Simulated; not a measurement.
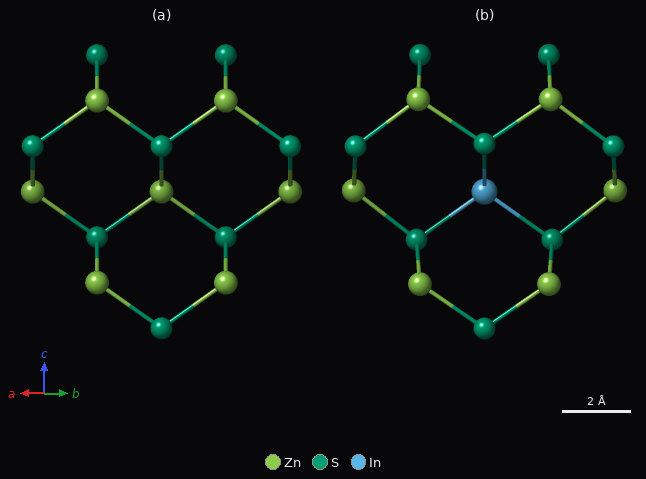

Left: perfect ZnS. Right: the same region with one point defect, after relaxing the atoms in a supercell of 54 sites. The picture is a ball-and-stick view of the atoms within 4.6 Å of one point, in a slice 5.0 Å thick across the line of sight, seen along [110].

All numbers below come from DFT, PBE, plane-wave PAW, default files, scalar-relativistic, frozen cores. (plane-wave cutoff 420 eV; k-point mesh 3 × 3 × 3; occupations fermi dirac; smearing width 0.01 eV; no spin polarisation) A uniform background neutralises the charged cell. The axes drawn are those of the host's conventional cell.

Q: What kind of defect was made?

A: A zinc atom is replaced by indium.

The charge state of the cell is +1.

Q: What does the relaxation do around it?

A: In the host the Zn atom has 4 S at 2.34 Å; the In atom ends with 4 S at 2.47 Å. Of the host's atoms, a sulfur atom moves furthest from its site, by 0.13 Å. Relaxing the atoms from the host's sites lowers the energy by 0.53 eV.

Limits of the set-up: the cell is charged, on a uniform background, and energies carry no finite-size correction.

Timing: the run behind this (54 atoms in its input) took 1.7 min of wall time on 4 threads of Intel Xeon 6975P-C (Granite Rapids), with a peak memory of 6.3 GiB. Command: `dft run input.yaml --threads 4 --pin off --max-ram 8192MiB --backend cpu --events-out ev --progress --plain --runs-dir out`. The machine was shared, so the time is rough. The program was a development build.
